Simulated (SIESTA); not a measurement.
# Energy of Al along an even scaling of the cell

System: Al (2 atoms in the cell).
Method: Kohn-Sham DFT of a periodic cell, PBEsol, PseudoDojo 0.4 standard, converted to PSML, no spin polarisation (SIESTA 5.4.2).

The 7 runs differ only in the geometry, by an even scaling of the cell at fixed fractional positions. The structure derives from a Materials Project entry.

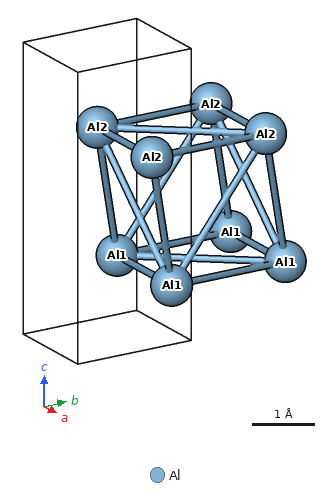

Figure 1. The structure of run 4 (ball-and-stick view of the cell of the calculation, repeated 2 × 2 × 1, seen slightly off an axis; atoms are numbered from 1 in the order of the input). An atom can appear more than once, as a periodic image.

## Input of run 4
```
SystemName                      Al
SystemLabel                     Al
NumberOfSpecies                 1
NumberOfAtoms                   2
%block ChemicalSpeciesLabel
  1  13 Al
%endblock ChemicalSpeciesLabel

LatticeConstant                 1.0 Ang
%block LatticeVectors
     2.8124553515     0.0000000000     0.0000000000
    -1.4062276757     2.4356577814     0.0000000000
     0.0000000000     0.0000000000     4.8668500000
%endblock LatticeVectors
AtomicCoordinatesFormat         Fractional
%block AtomicCoordinatesAndAtomicSpecies
     0.3333333333     0.6666666667     0.2500000000  1  Al
     0.6666666667     0.3333333333     0.7500000000  1  Al
%endblock AtomicCoordinatesAndAtomicSpecies

%block kgrid.MonkhorstPack
   11   0   0  0.0
    0  11   0  0.0
    0   0   6  0.0
%endblock kgrid.MonkhorstPack
XC.Functional                   GGA
XC.Authors                      PBEsol
PAO.BasisSize                   DZP
PAO.EnergyShift                 0.003 Ry
Mesh.Cutoff                     500 Ry
OccupationFunction              FD
ElectronicTemperature           0.05 eV
MaxSCFIterations                120
SCF.MustConverge                false
SCF.Mixer.Method                Pulay
SCF.Mixer.Weight                0.25
SCF.Mixer.History               8
SCF.DM.Tolerance                5.0e-05
SCF.H.Tolerance                 1.0e-03 eV
WriteForces                     true
Charge.Mulliken                 end
Charge.Hirshfeld                end
Charge.Voronoi                  end
SaveRho                         true
SaveElectrostaticPotential      true
```

Command:
```bash
siesta Al.fdf > Al.out 2>&1
```

Lattice vectors (Å) and fractional positions of run 4:
```
   2.812455    0.000000    0.000000
  -1.406228    2.435658    0.000000
   0.000000    0.000000    4.866850
Al  0.333333  0.666667  0.250000
Al  0.666667  0.333333  0.750000
```

Run 5 has the same physical settings and fractional positions; its lattice vectors (Å) are:
```
   2.831081    0.000000    0.000000
  -1.415541    2.451788    0.000000
   0.000000    0.000000    4.899082
```

## Results, with one run withheld

```csv
run,volume per atom (Å³),"free energy per atom, from the lowest run given (meV)",pressure (GPa)
1,15.669,8.77,4.19
2,16.003,2.32,2.08
3,16.336,0.00,0.22
4,16.669,1.32,−1.42
5,17.003,?,?
6,17.336,13.20,−4.15
7,17.670,23.07,−5.28
```

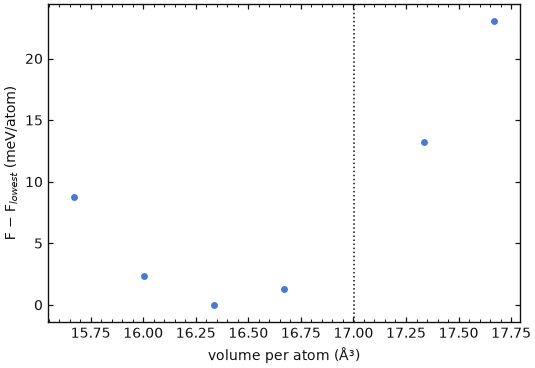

Figure 2. Free energy per atom of the runs given; the dotted line marks run 5.

Estimate the energy of run 5 from the others.

A cubic polynomial in V^(−2/3) (the Birch–Murnaghan form), fitted to the 6 runs given, misses them by under 0.01 meV per atom. With x = V^(−2/3) − 0.15374 Å⁻², it reads F = 0.69466 − 1070.4 x + 3.9794e+05 x² + 1.5044e+06 x³ (meV per atom). At run 5 it gives 5.85 meV per atom, and the run itself gives 5.85. The slope of the fit gives a pressure −dF/dV of −2.88 GPa there, and the run prints −2.87 GPa. The fit has its minimum at 16.375 Å³ per atom, where V d²F/dV² gives 84.5 GPa. Cell shape and fractional positions are held, so this is the stiffness under even scaling; the relaxed bulk modulus wasn't computed.

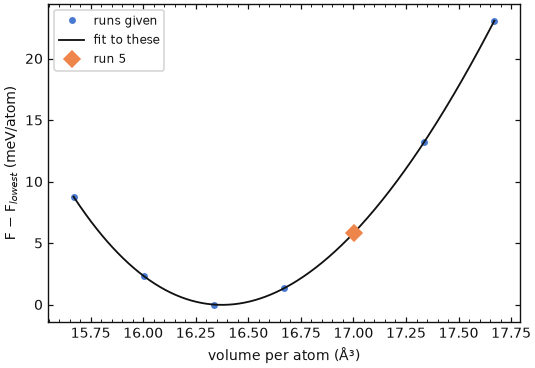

Figure 3. The fit and the withheld run.

## Some lines of the output (run 5)
```
[...]
outcell: Cell volume (Ang**3)        :     34.0056
stepf: Fermi-Dirac step function
siesta: Etot    =      -126.062404
siesta: FreeEng =      -126.067071
        iscf     Eharris(eV)        E_KS(eV)     FreeEng(eV)     dDmax    Ef(eV) dHmax(eV)
siesta: E_KS(eV) =             -126.0654
siesta: E_KS - E_eggbox =      -126.0654
siesta: Etot    =      -126.065377
siesta: FreeEng =      -126.070171
siesta:         Fermi =      -5.737324
siesta: Cell volume =         34.005568 Ang**3
    Orbital volume contribution        =           3.652984 eV
```

Notes: Points of doubt noted for this run: mulliken charges mean little with such far-reaching orbitals. With a small basis of atomic orbitals these values can differ much from converged plane-wave results.

Timing: 7 timed runs behind this (PBEsol single point; inputs of 2 atoms) took 41 to 54 s of wall time each (median 45 s), on one thread of Intel Xeon 6975P-C (Granite Rapids). Launch command of the longest: `siesta < Al.fdf > Al.out 2>&1`. The hosts were shared, so the times are rough.
